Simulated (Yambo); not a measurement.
System: zincblende InP, space group F-43m (No. 216), 2 atoms in the primitive cell; cubic a = 5.861 Å. Starting point: LDA, PseudoDojo 0.4.1 SR LDA standard, no spin polarisation, no spin-orbit coupling, 6×6×6 k mesh, 952 eV cutoff, fixed occupations (Yambo 5.3.0). Many-body step: G0W0 with frequency dependence of W plasmon pole, bands in the response 159, bands in the self-energy 159, cutoff of the response matrix 6 Ry and cutoff of exchange and Vxc 70 Ry.

In LDA the smallest gap over these k points is 0.49 eV, with direct gaps of 0.49 eV at Γ.

**What does G0W0 give?**

Over the k points that were corrected, the smallest gap goes from 0.49 eV in LDA (direct at Γ) to 0.98 eV in G0W0 (direct at Γ), a change of +0.49 eV (+102 %). The quasiparticle weight (renormalisation factor) lies between 0.78 and 0.79 for the top filled and first empty levels.

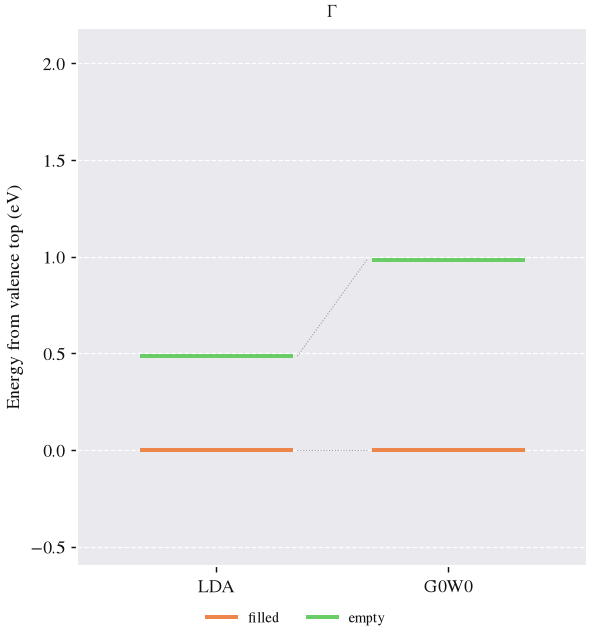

Levels at Γ in LDA and in G0W0, each set counted from its own valence top. Only the states that were corrected are drawn, so degenerate partners can be missing.

```
k point  LDA direct gap (eV)  G0W0 direct gap (eV)
      Γ                 0.49                  0.98
```

The potentials hold a filled d shell without the s and p states of that shell, which can shift GW gaps by tenths of an eV, either way. Spin-orbit coupling is left out, which matters for In. The k mesh is thin for GW. Bands, cutoffs and mesh are finite, so these values aren't at the basis limit.

Run time: the Yambo run behind this (2 atoms in its input) needed 16 min of wall time on one thread of AMD EPYC 7R43 (Zen 3). The host was shared, so the time is rough. The ground-state run before it isn't counted.
